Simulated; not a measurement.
Take the following structure.

```cif
data_structure
_symmetry_space_group_name_H-M 'P 1'
_symmetry_Int_Tables_number 1
_cell_length_a 3.5063
_cell_length_b 3.5063
_cell_length_c 3.5063
_cell_angle_alpha 90.000
_cell_angle_beta 90.000
_cell_angle_gamma 90.000
_cell_volume 43.11
loop_
_atom_site_label
_atom_site_type_symbol
_atom_site_fract_x
_atom_site_fract_y
_atom_site_fract_z
_atom_site_occupancy
Tl1 Tl 0.00000 0.00000 0.00000 1
Br1 Br 0.50000 0.50000 0.50000 1
```

What would you see if this were drawn?

Its composition is TlBr. The structure has Pm-3m (No. 221) symmetry and a primitive cubic lattice. Prototype: caesium chloride (CsCl, B2) type. The cell comprises 1 formula unit: 1 Tl, 1 Br. The neighbours of Tl are eight Br in a cubic arrangement at 3.04 Å. Br is coordinated by eight Tl in a cubic arrangement at 3.04 Å. The bonds build a three-dimensional framework.

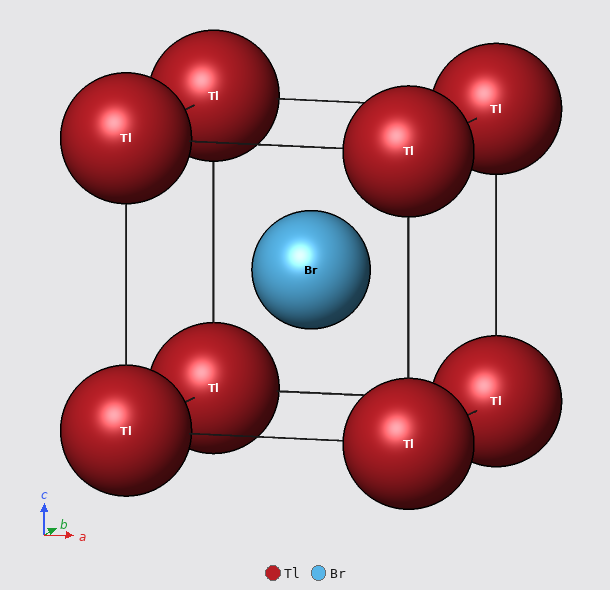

This spheres-only model is shown slightly off an axis. The conventional unit cell is outlined; an atom on or near a face, edge or corner is repeated at each equivalent position. Colours: thallium red, bromine blue.

Its origin is a structure as deposited in the Crystallography Open Database. The cell was then strained or its atoms displaced on purpose. An electronic-structure calculation with the program was run on it.

At this level of theory the cell isn't at rest (compressed, at 18 GPa), so its distances can differ from those at equilibrium, the more so the softer the solid.

Timing: the LDA elastic-constant run behind this (2 atoms in its input) took 1.8 min of wall time on one thread of Arm Neoverse N1. The command was `dft run input.yaml --threads 1 --pin off --max-ram 1228MiB --backend cpu --events-out ev --progress --plain --runs-dir out`. The host was shared with other jobs. The program was a development build.
